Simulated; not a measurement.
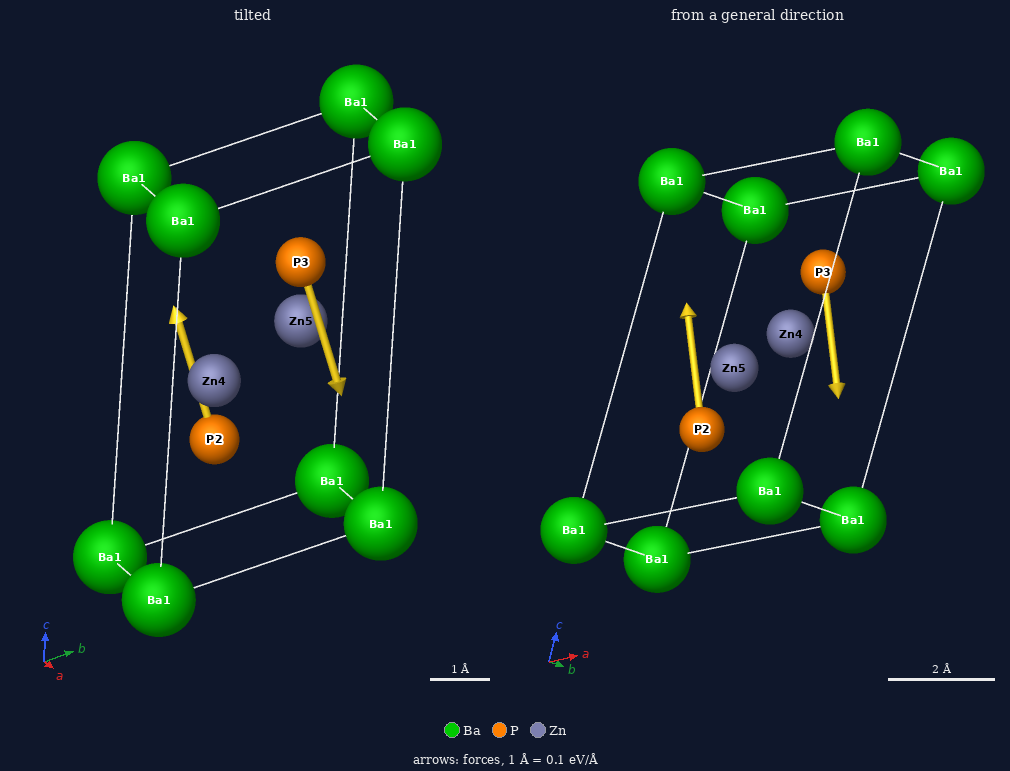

We look at a spheres-only model of the crystal slightly off an axis and from a general direction. The wireframe shows the simulation cell. The arrows are the computed forces on the atoms.

System: BaZn2P2. Calculation details: unnamed code, DFT, PAW plane waves, PBE, spin-orbit; a basis cut at 420 eV, k-mesh 6×6×6, Fermi-Dirac smearing of 0.13 eV, no moments seeded, so the run stays non-magnetic, spinor wavefunctions.

Q: Judging by the arrows, is the geometry relaxed?

A: No. The atoms still feel forces of up to about 0.21 eV/Å, far above a usual threshold of 0.01 to 0.03 eV/Å.

Q: Which atom has the biggest force on it?

A: P2 and P3, about 0.21 eV/Å.

The geometry is that of a structure as deposited in the Crystallography Open Database, scaled to 104.3 % of the listed volume, without relaxation. It went into a calculation with the program.

The run behind this (5 atoms in its input) took 72 s (wall time) on 2 threads (processor not recorded). The program was a development build.
